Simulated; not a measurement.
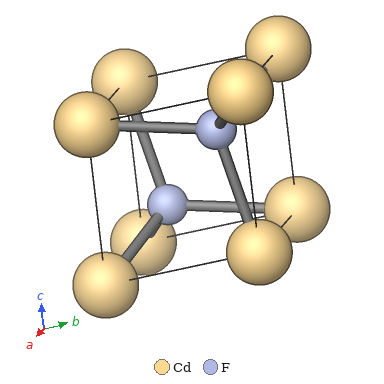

System: CdF₂, space group Fm-3m (No. 225). The picture shows the cell.

The given structure:
```yaml
crystal:
  lattice:
    - [0.00000, 2.69400, 2.69400]
    - [2.69400, 0.00000, 2.69400]
    - [2.69400, 2.69400, 0.00000]
  atoms:
    - { symbol: Cd, position: [0.00000, 0.00000, 0.00000] }
    - { symbol: F, position: [0.25000, 0.25000, 0.25000] }
    - { symbol: F, position: [0.75000, 0.75000, 0.75000] }
```

Method: homogeneous strain of a crystal along one Voigt pattern with engineering shear, fractional coordinates fixed, by plane-wave density functional theory with PAW datasets, free energies less that of the undisturbed cell; scalar-relativistic. Level: LDA, no spin polarisation.

wave cutoff 420 eV; k mesh 8×8×8; occupations Gaussian; smearing width 0.05 eV; k shift (0, 0, 0) (mesh steps); start as given; strain pattern (1, 0, 0, 0, 0, 0) (xx yy zz yz xz xy with engineering shear).

Describe the result: the energy change and tensile stress summed over the strain pattern against strain. The strain takes the values −0.1500, −0.1125, −0.0750, −0.0375, 0.0000, 0.0375, 0.0750, 0.1125, 0.1312, 0.1500.

The energy falls towards negative values, so the start isn't a stationary minimum along this path. The energy change is 140 meV/atom at strain −0.1500 and 200 meV/atom at 0.1500; the lowest computed point is at strain −0.0375 (−7 meV/atom). The tensile stress summed over the strain pattern rises from −34.5 GPa at strain −0.1500 to 25.0 GPa at 0.1500, and changes sign near −0.030. The slope of stress against strain at the start, which at zero pressure is the clamped-ion constant C11, is 173 GPa.

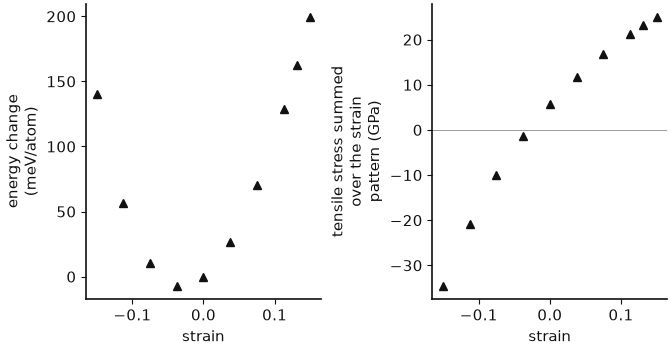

Limits of the calculation: reference crystal is not relaxed.

Time and hardware: 10 of the runs behind this (LDA single point; inputs of 3 atoms) took 2.1 to 4.6 s of wall time each (median 3.5 s), on one thread (processor not recorded). The program was a development build.
